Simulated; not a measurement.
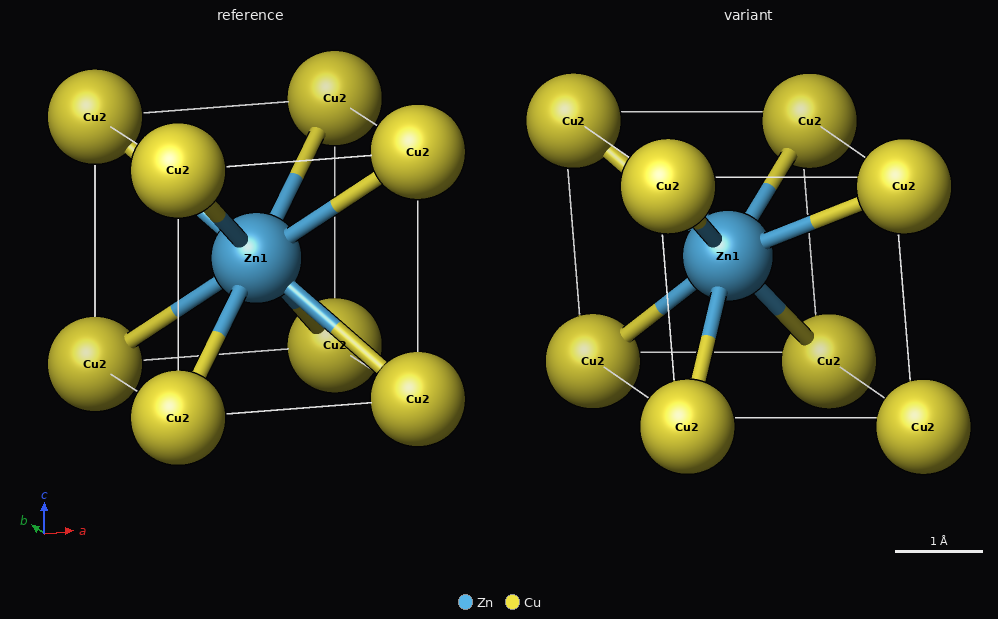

Left: a symmetric starting cell of ZnCu. Right: the same structure after one change, at the same scale. A ball-and-stick model of the cell of the calculation, seen slightly off an axis.

These are results of an electronic-structure code, DFT PBEsol, scalar-relativistic, plane waves, PAW, not measurements. Set-up: plane-wave cutoff 420 eV; k-point mesh 15 × 15 × 15; occupations gaussian; smearing width 0.1 eV; no spin polarisation.

### Which change leads from the left to the right?

The cell is strained by +8.4 % along [1 −1 −1] and −9.6 % across it (volume −11.4 %) and atoms are displaced by 0.16 Å relative to the cell: Cu2 0.16 Å along [1 −1 −1], Zn1 0.16 Å along [−1 1 1]. No relaxation follows. The starting cell wasn't computed here and needn't be at equilibrium, so the pressure needn't be due to the change alone.

### What does the change do?

The pressure is 24.2 GPa (not all of it need come from the change, since the unchanged cell can be under pressure at this level too). The principal stresses (compression positive) are 5.2 GPa along [1 −1 −1] and 33.7 GPa across it. The largest forces, 1.3 eV/Å, act on Zn1 and Cu2; on Zn1 it points along [1 −1 −1]. The forces point straight back along the displacements (cosine −1.00). Near-neighbour distances before and after: Cu–Zn 2.550 → 2.254 to 3.090 Å. The space group (tolerance 0.01 Å) goes from Pm-3m (No. 221) to R3m (No. 160).

Cost: the PBEsol single point behind this (2 atoms in its input) needed 11 s of wall time on one thread (processor not recorded). The program was a development build.
